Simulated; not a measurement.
# What a change does: single-point calculation on CaC₂

System: CaC₂ (6 atoms in the cell).
Method of run 1: DFT, PBE, plane waves, PAW, no spin polarisation.

The structure derives from a Materials Project entry. The geometry comes from this level: r2SCAN (a point of a series of volumes). Text and figures count atoms from 1; the logs count them from 0 in places.

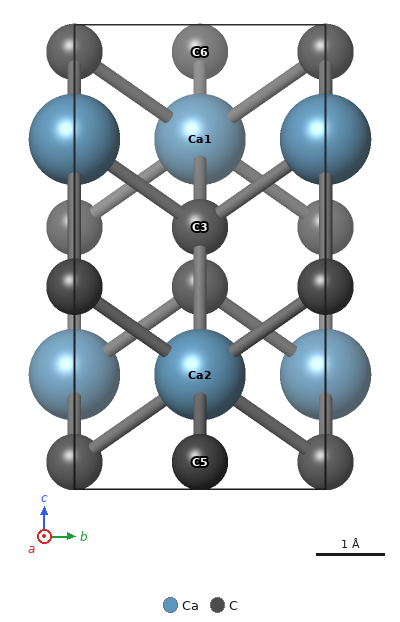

Fig. 1: The structure as given in the input (ball-and-stick view of the cell 2 times as large as that of the calculation, set on its symmetry axes, along the a axis; atoms are numbered from 1 in the order of the input). Near neighbours in the crystal (not all of them lie inside the picture): Ca has 9 C at 2.49 to 2.84 Å; C has 1 C at 1.21 Å and 4 Ca at 2.53 to 2.70 Å; C has 1 C at 1.22 Å and 5 Ca at 2.49 to 2.84 Å.

Input file, run 1:
```yaml
crystal:
  lattice:
    - [3.4851819237, -1.8602056404, -9.57013e-05]
    - [3.4851819237, 1.8602056404, -9.57013e-05]
    - [-2.107759548, 0.0, 6.8783392975]
  atoms:
    - { symbol: Ca, position: [0.7969129699, 0.7969129699, 0.7534079707] }
    - { symbol: Ca, position: [0.2030870301, 0.2030870301, 0.2465920293] }
    - { symbol: C, position: [0.0792642484, 0.0792642484, 0.5641225346] }
    - { symbol: C, position: [0.9207357516, 0.9207357516, 0.4358774654] }
    - { symbol: C, position: [0.4519049314, 0.4519049314, 0.0581748988] }
    - { symbol: C, position: [0.5480950686, 0.5480950686, 0.9418251012] }
kpoints:
  mp_grid: { grid: [4, 4, 2] }
hamiltonian:
  xc: pbe
scf:
  occupations: { method: fermi_dirac, width: 0.02 }
  n_extra_bands: 5
output:
  forces: true
  stress: true
  eigenvalues: true
basis:
  ecutwfc: 260
```

Launched with:
```bash
dft run input.yaml --threads 2 --pin off --max-ram 3686MiB --backend cpu --events-out ev --progress --plain --runs-dir out
```

Hardware: 2 threads of Arm Neoverse V1, 24 GiB of memory available, shared host.

Output, shortened to warnings, some set-up lines, iterations and results (run 1):
```
Warning: basis.ecutwfc = 260 eV is below the records' recommended 420 eV, and the density's cutoff is lower with it unless basis.ecutrho_ratio is high enough to keep the records' density cutoff: compare with a run at a higher cutoff
Basis set: ecut = 260 eV, 839 PW (Γ), exchange–correlation on 48×48×80 points (8 copies of the dense FFT grid, shifted against one another)
Symmetry: 4 space group operations
k-points: 14 of 32
Initial density: superposition of atomic densities (neutral atoms: chi_scale 0, normalization atom), corrected by the library's trained network
[...]
SCF iter   1: F=—  HF=-4635.370294 eV  |F-HF|=—  |Δ(HF+E_count)|=         —  Δρ=1.49e-2  dr2=5.87e-2  ethr=1.77e-3  ⟨swp⟩=9.5  Hψ=1896  notcnv=0
SCF iter   2: F=—  HF=-4635.378619 eV  |F-HF|=—  |Δ(HF+E_count)|=   8.33e-3  Δρ=7.31e-3  dr2=1.04e-2  ethr=1.63e-4  ⟨swp⟩=2.0  Hψ=578  notcnv=0  defer=14
SCF iter   3: F=—  HF=-4635.384453 eV  |F-HF|=—  |Δ(HF+E_count)|=   5.83e-3  Δρ=1.17e-3  dr2=3.36e-4  ethr=2.89e-5  ⟨swp⟩=2.0  Hψ=489  notcnv=0  defer=14
SCF iter   4: F=—  HF=-4635.384665 eV  |F-HF|=—  |Δ(HF+E_count)|=   2.12e-4  Δρ=9.19e-5  dr2=9.07e-6  ethr=9.33e-7  ⟨swp⟩=2.3  Hψ=438  notcnv=0  defer=14
SCF iter   5: F=—  HF=-4635.384694 eV  |F-HF|=—  |Δ(HF+E_count)|=   2.89e-5  Δρ=2.73e-5  dr2=9.83e-7  ethr=2.52e-8  ⟨swp⟩=2.6  Hψ=529  notcnv=0  defer=14
SCF iter   6: F=-4635.384695 eV  HF=-4635.384695 eV  |F-HF|=6.53e-9  |Δ(HF+E_count)|=   7.56e-7  Δρ=5.25e-6  dr2=3.15e-8  ethr=2.78e-10  ⟨swp⟩=7.6  Hψ=1622  notcnv=0
SCF 1 converged in 6 iterations: F = -4635.384695 eV  dr2 = 3.15e-8
SCF converged after 6 iterations
Free energy (F): -4635.384695 eV
Harris-Foulkes:  -4635.384695 eV  (|F-HF|=6.53e-9)
Internal energy: -4635.384695 eV  (E = F + TS)
E sigma→0 (E₀):  -4635.384695 eV
Fermi energy:    6.139658 eV
--- Per-component energies (eV) ---
  E_band       = -278.591254
  E_kinetic    = 916.319327
  E_local      = -1868.421265  (includes V_loc(G=0)·N_el)
  E_nonlocal   = 233.849345
  E_hartree    = 587.336744
  E_xc         = -469.064467
  E_vxc        = -583.096007  (∫ρ·V_xc dr)
  E_paw        = -2110.434339  (= ΣΔE_a)
  E_vpaw       = -151.917398  (= ΣTr[D̂ρ^β])
  E_aug_tail   = 0.000365  (compensation charges beyond the density's cutoff)
  E_ewald      = -1924.970406
  E_smearing   = -0.000000  (= −TS)
  E_closure    = 0.000000  (closes the sum)
  Σ components = -4635.384695   (vs F -4635.384695, Δ=0.00e0)
--- Forces (eV/Å), atoms counted from 1 ---
  atom   1  Ca     0.19673194    -0.00000000    -0.00204536
  atom   2  Ca    -0.19673194     0.00000000     0.00204536
  atom   3  C      2.46007422    -0.00000000     2.61403004
  atom   4  C     -2.46007422     0.00000000    -2.61403004
  atom   5  C     -2.71701049    -0.00000000     2.29692655
  atom   6  C      2.71701049     0.00000000    -2.29692655
  max |Σ_I F_I| component: 4.44e-16 eV/Å
--- Stress (GPa, compression-positive) ---
       15.094511       0.000000      -0.121043
        0.000000       5.233200      -0.000000
       -0.121043      -0.000000      13.846505
  P = ⅓ Tr σ = 11.3914 GPa (113.914 kbar)
```

For run 2 the input was changed thus:
```diff
-    - [3.4851819237, -1.8602056404, -9.57013e-05]
-    - [3.4851819237, 1.8602056404, -9.57013e-05]
-    - [-2.107759548, 0.0, 6.8783392975]
+    - [3.6765241994, -1.9623340194, -0.0001009554]
+    - [3.6765241994, 1.9623340194, -0.0001009554]
+    - [-2.2234790476, 0.0, 7.2559715482]
```

What does this change do to the results?

With the same functional and potentials, run 2 lies 39.7 meV per atom lower. The gap on the mesh goes from 2.18 to 2.36 eV. The pressure goes from 11.39 to −4.46 GPa. The largest force goes from 3.590 to 0.860 eV/Å. The volume per atom goes from 14.86 to 17.45 Å³. The SCF takes 7 iterations against 6. The plane waves at Γ go from 839 to 1007.

Output, shortened to warnings, some set-up lines, iterations and results (run 2):
```
Warning: basis.ecutwfc = 260 eV is below the records' recommended 420 eV, and the density's cutoff is lower with it unless basis.ecutrho_ratio is high enough to keep the records' density cutoff: compare with a run at a higher cutoff
Basis set: ecut = 260 eV, 1007 PW (Γ), exchange–correlation on 48×48×80 points (8 copies of the dense FFT grid, shifted against one another)
Symmetry: 4 space group operations
k-points: 14 of 32
Initial density: superposition of atomic densities (neutral atoms: chi_scale 0, normalization atom), corrected by the library's trained network
[...]
SCF iter   1: F=—  HF=-4635.609345 eV  |F-HF|=—  |Δ(HF+E_count)|=         —  Δρ=1.30e-2  dr2=5.90e-2  ethr=1.77e-3  ⟨swp⟩=10.4  Hψ=1975  notcnv=0
SCF iter   2: F=—  HF=-4635.616376 eV  |F-HF|=—  |Δ(HF+E_count)|=   7.03e-3  Δρ=6.22e-3  dr2=9.68e-3  ethr=1.64e-4  ⟨swp⟩=2.1  Hψ=594  notcnv=0  defer=14
SCF iter   3: F=—  HF=-4635.622446 eV  |F-HF|=—  |Δ(HF+E_count)|=   6.07e-3  Δρ=1.16e-3  dr2=4.00e-4  ethr=2.69e-5  ⟨swp⟩=3.0  Hψ=616  notcnv=0  defer=14
SCF iter   4: F=—  HF=-4635.622775 eV  |F-HF|=—  |Δ(HF+E_count)|=   3.29e-4  Δρ=1.14e-4  dr2=1.69e-5  ethr=1.11e-6  ⟨swp⟩=2.0  Hψ=419  notcnv=0  defer=14
SCF iter   5: F=—  HF=-4635.622830 eV  |F-HF|=—  |Δ(HF+E_count)|=   5.54e-5  Δρ=3.66e-5  dr2=2.37e-6  ethr=4.69e-8  ⟨swp⟩=2.0  Hψ=418  notcnv=0  defer=14
SCF iter   6: F=—  HF=-4635.622832 eV  |F-HF|=—  |Δ(HF+E_count)|=   1.62e-6  Δρ=1.16e-5  dr2=2.20e-7  ethr=6.60e-9  ⟨swp⟩=2.3  Hψ=459  notcnv=0  defer=14
SCF iter   7: F=-4635.622832 eV  HF=-4635.622832 eV  |F-HF|=9.98e-9  |Δ(HF+E_count)|=   1.91e-9  Δρ=2.87e-6  dr2=6.91e-9  ethr=2.78e-10  ⟨swp⟩=9.6  Hψ=1361  notcnv=0
SCF 1 converged in 7 iterations: F = -4635.622832 eV  dr2 = 6.91e-9
SCF converged after 7 iterations
Free energy (F): -4635.622832 eV
Harris-Foulkes:  -4635.622832 eV  (|F-HF|=9.98e-9)
Internal energy: -4635.622832 eV  (E = F + TS)
E sigma→0 (E₀):  -4635.622832 eV
Fermi energy:    4.870544 eV
--- Per-component energies (eV) ---
  E_band       = -333.746692
  E_kinetic    = 897.920938
  E_local      = -1997.124104  (includes V_loc(G=0)·N_el)
  E_nonlocal   = 230.363766
  E_hartree    = 630.575531
  E_xc         = -463.814148
  E_vxc        = -576.096038  (∫ρ·V_xc dr)
  E_paw        = -2108.758518  (= ΣΔE_a)
  E_vpaw       = -149.962673  (= ΣTr[D̂ρ^β])
  E_aug_tail   = 0.000296  (compensation charges beyond the density's cutoff)
  E_ewald      = -1824.786591
  E_smearing   = -0.000000  (= −TS)
  E_closure    = -0.000000  (closes the sum)
  Σ components = -4635.622832   (vs F -4635.622832, Δ=0.00e0)
--- Forces (eV/Å), atoms counted from 1 ---
  atom   1  Ca    -0.13204000     0.00000000    -0.02685968
  atom   2  Ca     0.13204000    -0.00000000     0.02685968
  atom   3  C     -0.58652938    -0.00000000    -0.62878833
  atom   4  C      0.58652938     0.00000000     0.62878833
  atom   5  C      0.66115521     0.00000000    -0.50638610
  atom   6  C     -0.66115521    -0.00000000     0.50638610
  max |Σ_I F_I| component: 1.11e-16 eV/Å
--- Stress (GPa, compression-positive) ---
       -5.576884       0.000000       0.330147
        0.000000      -3.034802       0.000000
        0.330147       0.000000      -4.761114
  P = ⅓ Tr σ = -4.4576 GPa (-44.576 kbar)
```

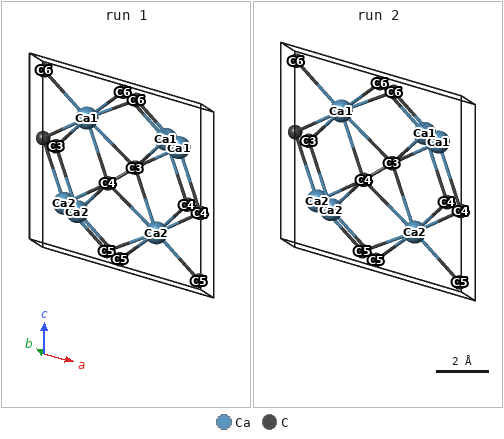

Fig. 2: The two input geometries at one scale (ball-and-stick view of the cell 2 times as large as that of the calculation, set on its symmetry axes, seen at an oblique angle). No atom moves by more than 0.005 Å relative to the cell. The volume changes by +17.4 %, with a 6.970 → 7.353 Å (+5.5 %), b 3.720 → 3.925 Å (+5.5 %), c 7.194 → 7.589 Å (+5.5 %). Among the contacts that change: Ca1–C5 2.837 → 2.992 Å, Ca1–C3 2.702 → 2.850 Å, Ca1–C4 2.668 → 2.815 Å, Ca1–C6 2.641 → 2.785 Å.

The two runs side by side:

| quantity | run 1 | run 2 |
| --- | --- | --- |
| outcome | converged | converged |
| free energy per atom (eV) | −772.5641 | −772.6038 |
| gap on the mesh (eV) | 2.18 | 2.36 |
| pressure (GPa) | 11.39 | −4.46 |
| volume per atom (Å³) | 14.86 | 17.45 |
| largest force (eV/Å) | 3.590 | 0.860 |
| SCF iterations | 6 | 7 |
| irreducible k-points | 14 | 14 |
| plane waves at Γ | 839 | 1007 |
| wall time (shared host) | 0.65 s | 0.7 s |

For both runs: Warnings: the cutoff is below the recommended one.
